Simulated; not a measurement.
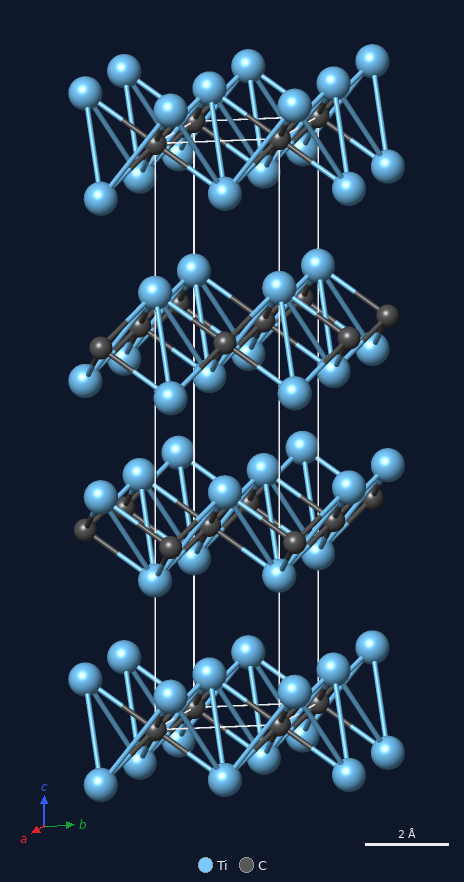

The figure gives a ball-and-stick picture of the atoms, viewed slightly off an axis. One conventional unit cell is outlined, and atoms on its boundary appear in each equivalent place. Bonded atoms from the next cells complete the picture.

Ti2C, space group R-3m (No. 166), a = 3.084 Å, b = 3.084 Å, c = 14.482 Å, α = 90.00°, β = 90.00°, γ = 120.00°. Provenance: a structure listed in the Materials Project. Earlier steps of the study may have refined or changed the cell and positions. An electronic-structure calculation with the program was run on it.

This one geometry was computed with an electronic-structure code (DFT, plane waves, PAW) at three levels of theory: PBE, r2SCAN and LDA.

### Which level gives the highest pressure at this volume, and what does that say about its equilibrium volume?

Highest: PBE (0.0 GPa), which points to the largest equilibrium volume. Lowest, with the smallest volume: LDA (-9.8 GPa). Levels within 0.5 GPa of each other can't be told apart.

### How does the band gap change with the level of theory?

All levels give a metal.

### Collect the results in a table.

| level | cutoff (eV) | k-mesh of the run's cell | gap (eV) | pressure (GPa) |
| --- | --- | --- | --- | --- |
| PBE | 420 | 18×18×18 | metal | 0.0 |
| r2SCAN | 500 | 18×18×18 | metal | -1.0 |
| LDA | 420 | 18×18×18 | metal | -9.8 |

Gaps are taken on the k-mesh, the band path or extra points of each run.

Wall-clock times with 3 atoms in the input: PBE single point, 1.9 min on one thread of Intel Xeon Platinum 8259CL (Skylake/Cascade Lake); LDA single point, 2 min on one thread of Intel Xeon at 2.7 GHz; r2SCAN single point, 2.9 min on one thread of Intel Xeon at 2.7 GHz. The times give a sense of scale, and aren't a controlled comparison. The hosts were shared with other jobs. The program was a development build.
